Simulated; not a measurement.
**Geometry relaxation of Sn (part 3 of 3)**

The same run, continued: Sn (18 atoms in the cell); DFT PBE, scalar-relativistic, plane waves, PAW; cutoff 420 eV, 1×1×5 k-mesh, Gaussian smearing of 0.05 eV, collinear spins. The structure derives from an entry of the Crystallography Open Database. The run did not end well. It belongs to a series of runs on one base structure; here: wire along [1 1 1], 18 atoms a period.

Geometry of the input (Å; fractional positions):
```
15.8000  0.0000  0.0000
0.0000  14.0000  0.0000
0.0000  0.0000  11.5262
Sn 0.6290  0.5000  0.1667
Sn 0.2851  0.5000  0.8333
Sn 0.4570  0.5000  0.7500
Sn 0.4570  0.5000  0.5000
Sn 0.2851  0.5000  0.0833
Sn 0.6290  0.5000  0.4167
Sn 0.3710  0.3319  0.1667
Sn 0.7149  0.3319  0.5000
Sn 0.5430  0.6681  0.8333
Sn 0.5430  0.3319  0.0833
Sn 0.3710  0.6681  0.4167
Sn 0.7149  0.6681  0.7500
Sn 0.3710  0.6681  0.1667
Sn 0.7149  0.6681  0.5000
Sn 0.5430  0.3319  0.8333
Sn 0.5430  0.6681  0.0833
Sn 0.3710  0.3319  0.4167
Sn 0.7149  0.3319  0.7500
```

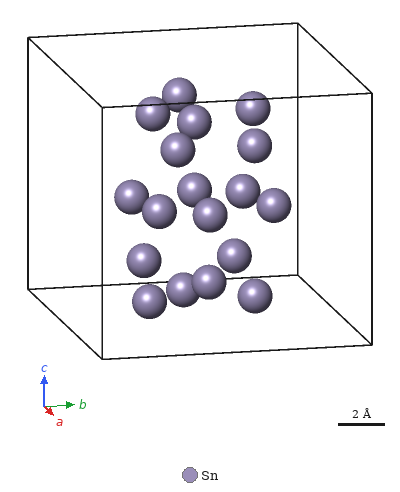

Figure 1. The geometry at step 5 of the log (spheres-only view of the cell of the calculation, with the vacuum cut short, seen slightly off an axis).

## Log, continued
```
SCF iter   1: F=—  HF=-108426.266474 eV  |F-HF|=—  |Δ(HF+E_count)|=         —  Δρ=2.09e-3 (↑1.40e-3 ↓2.09e-3)  dr2=1.43e-1  dr2_m=4.51e-2  M=0.004 μB ∫|m|=0.104 μB  β_m=0.30  ethr=5.49e-5  ⟨swp⟩=7.7  Hψ=4940  notcnv=0  defer=2
preconditioner: auto → LDOS  [metal: Δε(μ)=0.043 eV  Ē_g=6.264 eV  σ=0.050 eV  W_gap=0.44  n_scr=258 (ndim 8)  ℏωp=6.5 eV  f_vac=0.658  D(μ)=13.80/eV (n_scr^D=42)]
spin=Collinear: LDOS preconditioning applied to the charge; magnetization (m = ρ↑ − ρ↓) channel mixes plain (no charge-response kernel on spin).
SCF iter   2: F=—  HF=-108426.255740 eV  |F-HF|=—  |Δ(HF+E_count)|=   1.07e-2  Δρ=1.39e-3 (↑1.03e-3 ↓1.39e-3)  dr2=5.06e-2  dr2_m=2.28e-2  M=0.003 μB ∫|m|=0.081 μB  β_m=0.53  ethr=5.49e-5  ⟨swp⟩=2.0  Hψ=1786  notcnv=0  defer=16
SCF iter   3: F=—  HF=-108426.259118 eV  |F-HF|=—  |Δ(HF+E_count)|=   3.38e-3  Δρ=3.26e-4 (↑2.53e-4 ↓3.26e-4)  dr2=4.72e-3  dr2_m=1.21e-3  M=0.003 μB ∫|m|=0.034 μB  β_m=0.59  ethr=2.01e-5  ⟨swp⟩=2.0  Hψ=1261  notcnv=0  defer=16
SCF iter   4: F=—  HF=-108426.260192 eV  |F-HF|=—  |Δ(HF+E_count)|=   1.07e-3  Δρ=5.69e-5 (↑5.28e-5 ↓5.69e-5)  dr2=5.10e-4  dr2_m=7.96e-6  M=0.003 μB ∫|m|=0.012 μB  β_m=0.74  ethr=1.87e-6  ⟨swp⟩=2.0  Hψ=1290  notcnv=0  defer=16
SCF iter   5: F=—  HF=-108426.260452 eV  |F-HF|=—  |Δ(HF+E_count)|=   2.60e-4  Δρ=2.59e-5 (↑2.41e-5 ↓2.59e-5)  dr2=1.55e-4  dr2_m=9.57e-7  M=0.004 μB ∫|m|=0.006 μB  β_m=0.68  ethr=2.02e-7  ⟨swp⟩=2.0  Hψ=1482  notcnv=0  defer=16
SCF iter   6: F=—  HF=-108426.260452 eV  |F-HF|=—  |Δ(HF+E_count)|=   1.75e-7  Δρ=9.51e-6 (↑9.51e-6 ↓9.45e-6)  dr2=1.69e-5  dr2_m=2.66e-7  M=0.004 μB ∫|m|=0.005 μB  β_m=0.79  ethr=6.14e-8  ⟨swp⟩=2.0  Hψ=1502  notcnv=0  defer=16
SCF iter   7: F=—  HF=-108426.260625 eV  |F-HF|=—  |Δ(HF+E_count)|=   1.73e-4  Δρ=4.41e-6 (↑3.88e-6 ↓4.41e-6)  dr2=5.41e-6  dr2_m=1.56e-8  M=0.004 μB ∫|m|=0.005 μB  β_m=0.75  ethr=6.71e-9  ⟨swp⟩=2.0  Hψ=1528  notcnv=0  defer=16
SCF iter   8: F=—  HF=-108426.260625 eV  |F-HF|=—  |Δ(HF+E_count)|=   2.24e-7  Δρ=1.71e-6 (↑1.57e-6 ↓1.71e-6)  dr2=4.74e-7  dr2_m=7.57e-9  M=0.005 μB ∫|m|=0.005 μB  β_m=0.83  ethr=2.15e-9  ⟨swp⟩=2.0  Hψ=1521  notcnv=0  defer=16
SCF iter   9: F=—  HF=-108426.260626 eV  |F-HF|=—  |Δ(HF+E_count)|=   1.96e-7  Δρ=6.86e-7 (↑6.57e-7 ↓6.86e-7)  dr2=5.49e-8  dr2_m=4.02e-9  M=0.005 μB ∫|m|=0.006 μB  β_m=0.82  ethr=1.88e-10  ⟨swp⟩=3.5  Hψ=1827  notcnv=0  defer=16
SCF iter  10: F=—  HF=-108426.260626 eV  |F-HF|=—  |Δ(HF+E_count)|=   4.30e-8  Δρ=5.37e-7 (↑5.37e-7 ↓4.89e-7)  dr2=1.01e-8  dr2_m=4.33e-9  M=0.006 μB ∫|m|=0.007 μB  β_m=0.80  ethr=2.18e-11  ⟨swp⟩=2.0  Hψ=1604  notcnv=0  defer=16
SCF iter  11: F=—  HF=-108426.260626 eV  |F-HF|=—  |Δ(HF+E_count)|=   3.02e-8  Δρ=5.13e-7 (↑5.13e-7 ↓4.73e-7)  dr2=2.22e-9  dr2_m=5.01e-9  M=0.006 μB ∫|m|=0.007 μB  β_m=0.90  ethr=4.01e-12  ⟨swp⟩=2.0  Hψ=1606  notcnv=0  defer=16
SCF iter  12: F=—  HF=-108426.260626 eV  |F-HF|=—  |Δ(HF+E_count)|=   2.52e-8  Δρ=5.48e-7 (↑5.48e-7 ↓5.24e-7)  dr2=7.10e-10  dr2_m=6.14e-9  M=0.007 μB ∫|m|=0.008 μB  β_m=0.95  ethr=1.00e-12  ⟨swp⟩=3.0  Hψ=1805  notcnv=0  defer=16
SCF iter  13: F=—  HF=-108426.260626 eV  |F-HF|=—  |Δ(HF+E_count)|=   4.61e-8  Δρ=5.86e-7 (↑5.86e-7 ↓5.73e-7)  dr2=2.02e-10  dr2_m=7.24e-9  M=0.007 μB ∫|m|=0.008 μB  β_m=0.98  ethr=1.00e-12  ⟨swp⟩=3.0  Hψ=1763  notcnv=0  defer=16
SCF iter  14: F=—  HF=-108426.260626 eV  |F-HF|=—  |Δ(HF+E_count)|=   5.80e-8  Δρ=6.37e-7 (↑6.37e-7 ↓6.28e-7)  dr2=1.13e-10  dr2_m=8.64e-9  M=0.008 μB ∫|m|=0.009 μB  β_m=0.99  ethr=1.00e-12  ⟨swp⟩=20.3  Hψ=6674  notcnv=0
SCF iter  15: F=—  HF=-108426.260626 eV  |F-HF|=—  |Δ(HF+E_count)|=   2.12e-7  Δρ=4.14e-7 (↑4.14e-7 ↓4.03e-7)  dr2=7.10e-10  dr2_m=3.54e-9  M=0.005 μB ∫|m|=0.006 μB  β_m=0.99  ethr=1.00e-12  ⟨swp⟩=10.2  Hψ=6082  notcnv=0
SCF iter  16: F=—  HF=-108426.260625 eV  |F-HF|=—  |Δ(HF+E_count)|=   1.21e-7  Δρ=1.93e-7 (↑1.83e-7 ↓1.93e-7)  dr2=4.39e-10  dr2_m=7.42e-10  M=0.002 μB ∫|m|=0.003 μB  β_m=1.00  ethr=1.00e-12  ⟨swp⟩=4.0  Hψ=2544  notcnv=0
SCF iter  17: F=—  HF=-108426.260625 eV  |F-HF|=—  |Δ(HF+E_count)|=   4.77e-9  Δρ=1.85e-7 (↑1.74e-7 ↓1.85e-7)  dr2=8.46e-11  dr2_m=6.90e-10  M=0.002 μB ∫|m|=0.002 μB  β_m=1.00  ethr=1.00e-12  ⟨swp⟩=3.0  Hψ=1638  notcnv=0
SCF iter  18: F=—  HF=-108426.260625 eV  |F-HF|=—  |Δ(HF+E_count)|=   2.12e-9  Δρ=1.98e-7 (↑1.94e-7 ↓1.98e-7)  dr2=1.84e-11  dr2_m=8.30e-10  M=0.002 μB ∫|m|=0.002 μB  β_m=1.00  ethr=1.00e-12  ⟨swp⟩=8.2  Hψ=4731  notcnv=0
SCF iter  19: F=—  HF=-108426.260625 eV  |F-HF|=—  |Δ(HF+E_count)|=   1.08e-9  Δρ=2.03e-7 (↑1.99e-7 ↓2.03e-7)  dr2=1.14e-11  dr2_m=8.73e-10  M=0.002 μB ∫|m|=0.002 μB  β_m=1.00  ethr=1.00e-12  ⟨swp⟩=6.8  Hψ=4049  notcnv=0
SCF iter  20: F=—  HF=-108426.260625 eV  |F-HF|=—  |Δ(HF+E_count)|=   1.65e-8  Δρ=1.17e-7 (↑1.10e-7 ↓1.17e-7)  dr2=6.33e-11  dr2_m=2.73e-10  M=0.001 μB ∫|m|=0.001 μB  β_m=1.00  ethr=1.00e-12  ⟨swp⟩=9.2  Hψ=5285  notcnv=0
```

## Trajectory as extended XYZ (Å, eV, eV/Å), 9 frames, from step=1 to step=9
```
18
Lattice="15.8000 0.0000 0.0000 0.0000 14.0000 0.0000 0.0000 0.0000 11.5262" Properties=species:S:1:pos:R:3:forces:R:3 step=1 energy=-108422.22687 pressure_GPa=-0.17
Sn    9.9376    7.0000    1.9210   -0.0914   0.0000  -0.1745
Sn    4.5041    7.0000    9.6052   -0.2162   0.0000  -0.0658
Sn    7.2208    7.0000    8.6446   -0.0798   0.0000   0.2078
Sn    7.2208    7.0000    5.7631   -0.1832   0.0000  -0.2778
Sn    4.5041    7.0000    0.9605    0.5107   0.0000  -0.2954
Sn    9.9376    7.0000    4.8026    0.2269   0.0000   0.2901
Sn    5.8624    4.6472    1.9210    0.2029   0.3720   0.2654
Sn   11.2959    4.6472    5.7631   -0.0364  -0.1308   0.1956
Sn    8.5792    9.3528    9.6052    0.4510   0.0550  -0.0691
Sn    8.5792    4.6472    0.9605   -0.2775   0.1091  -0.1174
Sn    5.8624    9.3528    4.8026   -0.1096   0.1525   0.0612
Sn   11.2959    9.3528    8.6446   -0.3139  -0.2501  -0.1779
Sn    5.8624    9.3528    1.9210    0.2029  -0.3720   0.2654
Sn   11.2959    9.3528    5.7631   -0.0364   0.1308   0.1956
Sn    8.5792    4.6472    9.6052    0.4510  -0.0550  -0.0691
Sn    8.5792    9.3528    0.9605   -0.2775  -0.1091  -0.1174
Sn    5.8624    4.6472    4.8026   -0.1096  -0.1525   0.0612
Sn   11.2959    4.6472    8.6446   -0.3139   0.2501  -0.1779
18
Lattice="15.8000 0.0000 0.0000 0.0000 14.0000 0.0000 0.0000 0.0000 11.4990" Properties=species:S:1:pos:R:3:forces:R:3 step=2 energy=-108422.79162 pressure_GPa=-0.05
Sn    9.9024    7.0000    1.9079   -0.0307   0.0000  -0.0502
Sn    4.4339    7.0000    9.4925   -0.2197   0.0000  -0.1313
Sn    7.1973    7.0000    8.6522   -0.0857   0.0000   0.0819
Sn    7.1699    7.0000    5.7037   -0.1053   0.0000  -0.2251
Sn    4.6675    7.0000    0.8444    0.3875   0.0000  -0.3890
Sn    9.9795    7.0000    4.8537    0.0519   0.0000   0.3222
Sn    5.9229    4.7543    2.0219    0.1116   0.2413   0.2461
Sn   11.2857    4.6001    5.7602    0.0088  -0.2073  -0.0581
Sn    8.6473    9.3434    9.5543    0.0489   0.0049  -0.0681
Sn    8.5178    4.6959    0.9118   -0.0677  -0.0171  -0.0297
Sn    5.8139    9.4059    4.8727   -0.0868   0.1492   0.2108
Sn   11.2748    9.2462    8.5852   -0.0138  -0.3281  -0.1052
Sn    5.9229    9.2457    2.0219    0.1116  -0.2413   0.2461
Sn   11.2857    9.3999    5.7602    0.0088   0.2073  -0.0581
Sn    8.6473    4.6566    9.5543    0.0489  -0.0049  -0.0681
Sn    8.5178    9.3041    0.9118   -0.0677   0.0171  -0.0297
Sn    5.8139    4.5941    4.8727   -0.0868  -0.1492   0.2108
Sn   11.2748    4.7538    8.5852   -0.0138   0.3281  -0.1052
18
Lattice="15.8000 0.0000 0.0000 0.0000 14.0000 0.0000 0.0000 0.0000 11.4535" Properties=species:S:1:pos:R:3:forces:R:3 step=3 energy=-108423.24342 pressure_GPa=-0.05
Sn    9.8702    7.0000    1.9247    0.0055   0.0000   0.0391
Sn    4.3505    7.0000    9.3552   -0.0968   0.0000  -0.0329
Sn    7.1546    7.0000    8.6206   -0.1324   0.0000   0.0499
Sn    7.1235    7.0000    5.6241   -0.1052   0.0000  -0.1760
Sn    4.8206    7.0000    0.7205    0.2297   0.0000  -0.4426
Sn   10.0117    7.0000    4.9288    0.0035   0.0000   0.2505
Sn    5.9826    4.8389    2.1057    0.0392   0.1607   0.2397
Sn   11.2860    4.5311    5.7118    0.0071  -0.1799  -0.1128
Sn    8.6716    9.3279    9.5005   -0.2118  -0.0515   0.0056
Sn    8.5081    4.6954    0.9018    0.0638  -0.0938   0.0005
Sn    5.7813    9.4674    4.9378   -0.0357   0.0165   0.1689
Sn   11.2423    9.1084    8.5009    0.1853  -0.4054  -0.1458
Sn    5.9826    9.1611    2.1057    0.0392  -0.1607   0.2397
Sn   11.2860    9.4689    5.7118    0.0071   0.1799  -0.1128
Sn    8.6716    4.6721    9.5005   -0.2118   0.0515   0.0056
Sn    8.5081    9.3046    0.9018    0.0638   0.0938   0.0005
Sn    5.7813    4.5326    4.9378   -0.0357  -0.0165   0.1689
Sn   11.2423    4.8916    8.5009    0.1853   0.4054  -0.1458
18
Lattice="15.8000 0.0000 0.0000 0.0000 14.0000 0.0000 0.0000 0.0000 11.3960" Properties=species:S:1:pos:R:3:forces:R:3 step=4 energy=-108423.66401 pressure_GPa=-0.12
Sn    9.8522    7.0000    1.9440    0.0031   0.0000   0.1019
Sn    4.2724    7.0000    9.2288    0.0109   0.0000   0.0366
Sn    7.0989    7.0000    8.5750   -0.2037   0.0000   0.1482
Sn    7.0970    7.0000    5.5515   -0.1005   0.0000  -0.1890
Sn    4.9254    7.0000    0.6126    0.1259   0.0000  -0.4421
Sn   10.0346    7.0000    4.9881    0.0399   0.0000   0.1970
Sn    6.0309    4.9084    2.1621    0.0532   0.1499   0.1888
Sn   11.2863    4.4684    5.6483   -0.0466  -0.1095  -0.0265
Sn    8.6758    9.2954    9.4472   -0.2449  -0.0830   0.0438
Sn    8.5311    4.6655    0.9144    0.0888  -0.1777  -0.0037
Sn    5.7506    9.4963    4.9796   -0.0178  -0.0786   0.1106
Sn   11.2225    8.9202    8.4069    0.2296  -0.5112  -0.2393
Sn    6.0309    9.0916    2.1621    0.0532  -0.1499   0.1888
Sn   11.2863    9.5316    5.6483   -0.0466   0.1095  -0.0265
Sn    8.6758    4.7046    9.4472   -0.2449   0.0830   0.0438
Sn    8.5311    9.3345    0.9144    0.0888   0.1777  -0.0037
Sn    5.7506    4.5037    4.9796   -0.0178   0.0786   0.1106
Sn   11.2225    5.0798    8.4069    0.2296   0.5112  -0.2393
18
Lattice="15.8000 0.0000 0.0000 0.0000 14.0000 0.0000 0.0000 0.0000 11.3314" Properties=species:S:1:pos:R:3:forces:R:3 step=5 energy=-108424.08793 pressure_GPa=-0.17
Sn    9.8309    7.0000    1.9569   -0.0810   0.0000   0.1474
Sn    4.2056    7.0000    9.1189    0.1114   0.0000   0.0712
Sn    7.0434    7.0000    8.5364   -0.2944   0.0000   0.3003
Sn    7.0818    7.0000    5.4871   -0.0225   0.0000  -0.2211
Sn    4.9937    7.0000    0.5289    0.0218   0.0000  -0.4889
Sn   10.0538    7.0000    5.0259    0.0674   0.0000   0.1611
Sn    6.0744    4.9645    2.1921    0.1197   0.1710   0.1327
Sn   11.2778    4.4208    5.5959   -0.1222  -0.0583   0.0619
Sn    8.6825    9.2565    9.3904   -0.2132  -0.0886   0.0388
Sn    8.5629    4.6229    0.9273    0.1076  -0.3078  -0.0095
Sn    5.7239    9.5058    4.9965   -0.0229  -0.0993   0.0854
Sn   11.2115    8.7310    8.3127    0.2295  -0.5828  -0.2943
Sn    6.0744    9.0355    2.1921    0.1197  -0.1710   0.1327
Sn   11.2778    9.5792    5.5959   -0.1222   0.0583   0.0619
Sn    8.6825    4.7435    9.3904   -0.2132   0.0886   0.0388
Sn    8.5629    9.3771    0.9273    0.1076   0.3078  -0.0095
Sn    5.7239    4.4942    4.9965   -0.0229   0.0993   0.0854
Sn   11.2115    5.2690    8.3127    0.2295   0.5828  -0.2943
18
Lattice="15.8000 0.0000 0.0000 0.0000 14.0000 0.0000 0.0000 0.0000 11.2440" Properties=species:S:1:pos:R:3:forces:R:3 step=6 energy=-108424.58749 pressure_GPa=-0.20
Sn    9.7769    7.0000    1.9721   -0.2060   0.0000   0.1249
Sn    4.1286    7.0000    8.9809    0.1287   0.0000   0.0328
Sn    6.9705    7.0000    8.5091   -0.2460   0.0000   0.3356
Sn    7.0699    7.0000    5.4044    0.1061   0.0000  -0.1651
Sn    5.0693    7.0000    0.4200    0.0261   0.0000  -0.3303
Sn   10.0796    7.0000    5.0630    0.0388   0.0000   0.1050
Sn    6.1400    5.0434    2.2222    0.1062   0.1486   0.0846
Sn   11.2517    4.3646    5.5362   -0.1839   0.0084   0.1421
Sn    8.6902    9.2113    9.3126   -0.1324  -0.0843  -0.0175
Sn    8.6045    4.5510    0.9359    0.1560  -0.3408   0.0277
Sn    5.6957    9.5114    5.0071   -0.0186  -0.1329   0.0161
Sn   11.2080    8.5448    8.1927    0.1489  -0.3241  -0.3046
Sn    6.1400    8.9566    2.2222    0.1062  -0.1486   0.0846
Sn   11.2517    9.6354    5.5362   -0.1839  -0.0084   0.1421
Sn    8.6902    4.7887    9.3126   -0.1324   0.0843  -0.0175
Sn    8.6045    9.4490    0.9359    0.1560   0.3408   0.0277
Sn    5.6957    4.4886    5.0071   -0.0186   0.1329   0.0161
Sn   11.2080    5.4552    8.1927    0.1489   0.3241  -0.3046
18
Lattice="15.8000 0.0000 0.0000 0.0000 14.0000 0.0000 0.0000 0.0000 11.0911" Properties=species:S:1:pos:R:3:forces:R:3 step=7 energy=-108424.97972 pressure_GPa=-0.13
Sn    9.6322    7.0000    1.9805   -0.3604   0.0000  -0.0974
Sn    4.0818    7.0000    8.8034   -0.1611   0.0000  -0.1903
Sn    6.8943    7.0000    8.4975    0.0430   0.0000   0.1433
Sn    7.1159    7.0000    5.2944    0.0856   0.0000   0.0016
Sn    5.1345    7.0000    0.3134    0.1049   0.0000  -0.0489
Sn   10.0923    7.0000    5.0623    0.0772   0.0000  -0.0164
Sn    6.2310    5.1291    2.2133    0.2150   0.0667  -0.0419
Sn   11.1593    4.3117    5.4661   -0.1889  -0.0126   0.0855
Sn    8.6955    9.1738    9.1702    0.0474  -0.1374   0.0108
Sn    8.6877    4.3894    0.9513    0.1200  -0.1754   0.1240
Sn    5.6783    9.4710    4.9655   -0.0530  -0.1042   0.0289
Sn   11.2103    8.3650    8.0087   -0.0352   1.0716  -0.1033
Sn    6.2310    8.8709    2.2133    0.2150  -0.0667  -0.0419
Sn   11.1593    9.6883    5.4661   -0.1889   0.0126   0.0855
Sn    8.6955    4.8262    9.1702    0.0474   0.1374   0.0108
Sn    8.6877    9.6106    0.9513    0.1200   0.1754   0.1240
Sn    5.6783    4.5290    4.9655   -0.0530   0.1042   0.0289
Sn   11.2103    5.6350    8.0087   -0.0352  -1.0716  -0.1033
18
Lattice="15.8000 0.0000 0.0000 0.0000 14.0000 0.0000 0.0000 0.0000 10.9263" Properties=species:S:1:pos:R:3:forces:R:3 step=8 energy=-108425.41686 pressure_GPa=-0.09
Sn    9.4323    7.0000    1.9581   -0.2462   0.0000  -0.2810
Sn    4.0023    7.0000    8.5616   -0.3763   0.0000  -0.3381
Sn    6.8174    7.0000    8.4998    0.4301   0.0000  -0.1818
Sn    7.1557    7.0000    5.2514    0.1137   0.0000   0.1671
Sn    5.1773    7.0000    0.1733    0.0545   0.0000   0.2329
Sn   10.1238    7.0000    5.0069    0.0017   0.0000  -0.0150
Sn    6.3690    5.2432    2.1767    0.1132   0.0726  -0.0853
Sn   11.0345    4.2457    5.3543   -0.2130  -0.0212   0.0149
Sn    8.7154    9.1161    9.0883    0.0321  -0.2186   0.0531
Sn    8.7775    4.2501    0.9931    0.1835  -0.1012   0.1891
Sn    5.6677    9.4272    4.8925   -0.0696  -0.0580   0.0159
Sn   11.2190    8.3702    7.8404   -0.0351   0.9878   0.0203
Sn    6.3690    8.7568    2.1767    0.1132  -0.0726  -0.0853
Sn   11.0345    9.7543    5.3543   -0.2130   0.0212   0.0149
Sn    8.7154    4.8839    9.0883    0.0321   0.2186   0.0531
Sn    8.7775    9.7499    0.9931    0.1835   0.1012   0.1891
Sn    5.6677    4.5728    4.8925   -0.0696   0.0580   0.0159
Sn   11.2190    5.6298    7.8404   -0.0351  -0.9878   0.0203
18
Lattice="15.8000 0.0000 0.0000 0.0000 14.0000 0.0000 0.0000 0.0000 10.7710" Properties=species:S:1:pos:R:3:forces:R:3 step=9 energy=-108425.91099 pressure_GPa=-0.12
Sn    9.3167    7.0000    1.8506    0.0195   0.0000  -0.2545
Sn    3.9429    7.0000    8.3110   -0.0960   0.0000  -0.2226
Sn    6.8159    7.0000    8.3841    0.2541   0.0000  -0.4420
Sn    7.1936    7.0000    5.2287    0.0347   0.0000   0.3225
Sn    5.1812    7.0000    0.0850   -0.1414   0.0000   0.1745
Sn   10.1239    7.0000    4.9187    0.0948   0.0000   0.0341
Sn    6.4812    5.3292    2.1243    0.0073  -0.0105  -0.0966
Sn   10.8526    4.1886    5.2575   -0.2574  -0.0239  -0.0780
Sn    8.7475    9.0157    9.0601    0.0444  -0.0888   0.2070
Sn    8.8901    4.1295    1.0752    0.1247   0.0684   0.1195
Sn    5.6381    9.3740    4.8117   -0.0499  -0.0402  -0.0022
Sn   11.2410    8.4644    7.7124    0.0481  -0.0429   0.0444
Sn    6.4812    8.6708    2.1243    0.0073   0.0105  -0.0966
Sn   10.8526    9.8114    5.2575   -0.2574   0.0239  -0.0780
Sn    8.7475    4.9843    9.0601    0.0444   0.0888   0.2070
Sn    8.8901    9.8705    1.0752    0.1247  -0.0684   0.1195
Sn    5.6381    4.6260    4.8117   -0.0499   0.0402  -0.0022
Sn   11.2410    5.5356    7.7124    0.0481   0.0429   0.0444
```

## Outcome

```csv
quantity,value
outcome,stopped at the time limit
hardware,"4 threads of Intel Xeon @ 2.50GHz (Skylake/Cascade Lake), 189 GiB of memory available, shared host"
wall time,63 min (CPU time 4.1 h)
peak memory,7.3 GiB
```

## Diagnosis

The run was cut off by its time limit, so the output is incomplete. The program warns: a screening estimate came out negative during mixing; starting moments were lost or changed.
